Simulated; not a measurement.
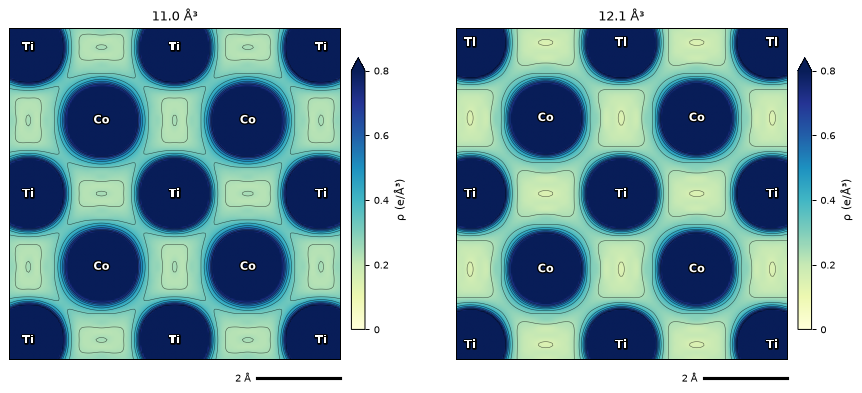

TiCo3. The valence electron density of cells scaled evenly to different volumes (given per atom above each panel), on the (100) plane of each (indices in the axes of the cell below), at one length scale and on one colour scale.

Spin-polarised.

Method: DFT PBEsol, scalar-relativistic, plane waves, PAW.

Core electrons are frozen (PAW), and the valence fields are smoothed inside the atomic spheres.

The largest cell:

```
Ti Co
1.0
     3.64214    0.00000    0.00000
     0.00000    3.64214    0.00000
     0.00000    0.00000    3.64214
Ti Co
1 3
Direct
  0.00000 0.00000 0.00000
  0.00000 0.50000 0.50000
  0.50000 0.00000 0.50000
  0.50000 0.50000 0.00000
```

| volume (Å³/atom) | Ti–Co contact in the plane (Å) | ρ at its midpoint (e/Å³) | pressure (GPa) | largest moment (μB) | 
| --- | --- | --- | --- | --- |
| 10.98 | 2.495 | 0.332 | 0.0 | 0.27 | 
| 11.64 | 2.544 | ? | ? | ? | 
| 12.08 | 2.575 | 0.289 | −14.1 | 1.12 | 

Estimate the missing row, and compare with the calculation.

Over the known rows ln ρ falls by 1.73 per Å of Ti–Co distance (the line through the two), which gives 0.305 e/Å³ at 2.544 Å; the calculation gives 0.305 e/Å³. For the pressure, a straight line in volume between the neighbouring rows gives −8.5 GPa; the calculation gives −7.8. For the largest moment, a straight line in volume between the neighbouring rows gives 0.78 μB; the calculation gives 1.08.

Timing: 3 timed runs behind this (inputs of 4 atoms) took 35 to 66 s of wall time each, on one thread of Intel Xeon Platinum 8375C (Ice Lake). Launch command: `dft run input.yaml --threads 1 --pin off --max-ram 2560MiB --backend cpu --events-out ev --progress --plain --runs-dir out`. The hosts were shared, so the times are rough. The program was a development build.
